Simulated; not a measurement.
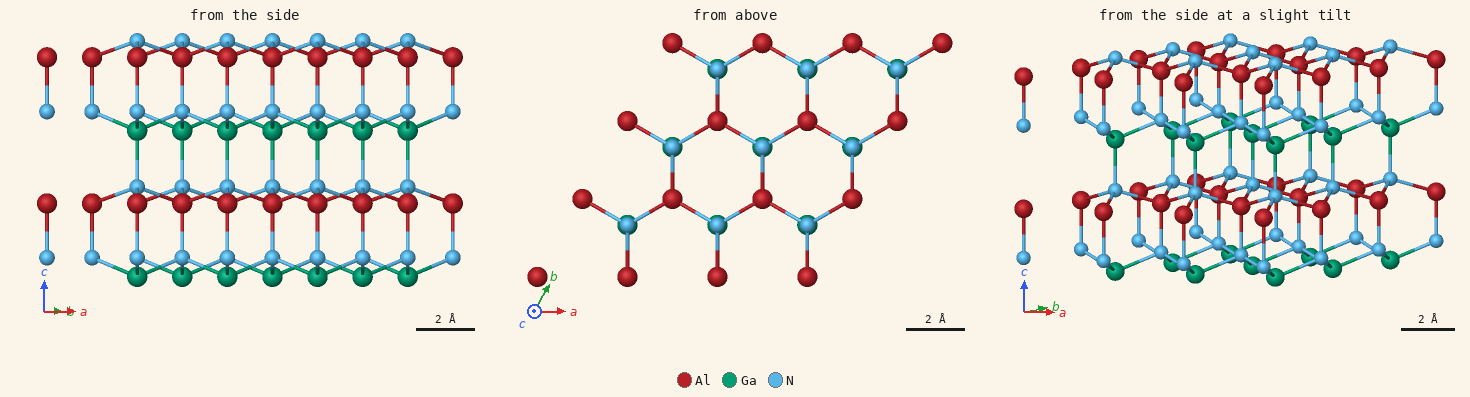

A ball-and-stick picture of a periodic slab, seen from the side, from above and from the side at a slight tilt. The surface normal points up in side views; the vacuum is left out. 3×3 cells are drawn in the plane, with atoms at the edges repeated.

The cell holds 2 Al, 2 Ga, 4 N.

Question: With which atoms do the two faces end?

Answer: The top face ends in N, the bottom face in Ga. The faces differ, so the slab can carry a dipole.

Question: How far does the slab extend along the normal?

Answer: About 8 Å from the lowest to the highest atom.

Starting structure: a structure listed in the Materials Project. The crystal was then opened or pressed together across a cut. A calculation with the program used it as input.

At this level of theory the run's own cell isn't at rest (forces up to 2.5 eV/Å), so its distances can differ from those at equilibrium, the more so the softer the solid.

Run time: the r2SCAN single point behind this (8 atoms in its input) took 14 s (wall time) on 2 threads of Intel Xeon Platinum 8488C (Sapphire Rapids), with a peak memory of 0.68 GiB. The host was shared, so the time is rough. The program was a development build.
